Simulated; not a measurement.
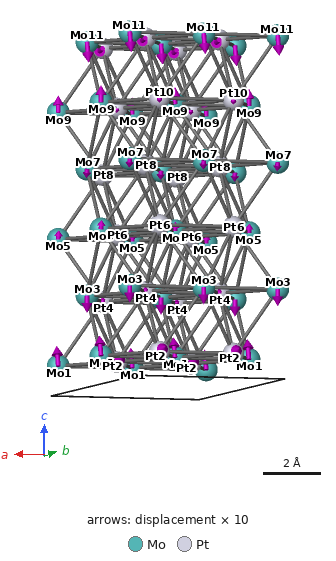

A relaxation of a slab of composition MoPt (cut from the Pmma phase). The starting structure is drawn; purple arrows show the displacements, magnified 10 times.

The picture is a ball-and-stick view of the 2 × 2 repeat of the cell, outlined in the plane, without the vacuum, seen from a free direction.

The slab is the (1 0 0) face of MoPt.

The calculation used an electronic-structure code, DFT PBE, scalar-relativistic, plane waves, PAW.

Input
```yaml
crystal:
  lattice:
    - [2.749142262, 0.0, 0.0]
    - [0.0, 4.9696396623, 0.0]
    - [0.0, 0.0, 26.2539987701]
  atoms:
    - { symbol: Mo, position: [0.0, 0.1630734757, 0.2856707683] }
    - { symbol: Pt, position: [0.5, 0.6645418841, 0.2856707683] }
    - { symbol: Mo, position: [0.0, 0.8369265243, 0.371402461] }
    - { symbol: Pt, position: [0.5, 0.3354581159, 0.371402461] }
    - { symbol: Mo, position: [0.0, 0.1630734757, 0.4571341537] }
    - { symbol: Pt, position: [0.5, 0.6645418841, 0.4571341537] }
    - { symbol: Mo, position: [0.0, 0.8369265243, 0.5428658463] }
    - { symbol: Pt, position: [0.5, 0.3354581159, 0.5428658463] }
    - { symbol: Mo, position: [0.0, 0.1630734757, 0.628597539] }
    - { symbol: Pt, position: [0.5, 0.6645418841, 0.628597539] }
    - { symbol: Mo, position: [0.0, 0.8369265243, 0.7143292317] }
    - { symbol: Pt, position: [0.5, 0.3354581159, 0.7143292317] }
basis:
  ecutwfc: 420
kpoints:
  mp_grid: { grid: [13, 7, 1] }
hamiltonian:
  xc: pbe
scf:
  occupations: { method: gaussian, width: 0.1 }
output:
  forces: true
  eigenvalues: true
  write_density: true
  write_potential: true
  elf: true
  volumetric_format: npy
relax:
  adjacent_minimum: "off"
  f_tol: 0.02
  max_steps: 60
efield:
  axis: 3
  dipole_correction: true
  ramp_width: 0.04
```

Command:
```bash
dft run input.yaml --threads 4 --pin off --max-ram 10240MiB --backend cpu --events-out ev --progress --plain --runs-dir out
```

**What happened in the run?**

The largest moves relative to the layer's centre, 0.076 Å, are those of Mo1 and Mo11. Mo1 goes at 14° to the normal (+c side). Largest moves by element: Mo 0.076 Å, Pt 0.071 Å. The lattice vectors keep their values. Among the contacts that change: Mo1–Mo3 2.774 → 2.654 Å, Mo9–Pt12 2.773 → 2.691 Å, Mo3–Mo5 2.774 → 2.853 Å, Mo11–Pt12 2.846 → 2.924 Å. Over 3 accepted moves (5 points after the start) the energy falls by 0.177 eV per cell of the calculation. The largest force component goes from 0.99 to 0.009 eV/Å. The line search rejected the trial steps at points 1, 3 of the run, counted from 0. The run took 5.1 min on 4 threads of Arm Neoverse V1, with other jobs on the host, peak memory 1.7 GiB.
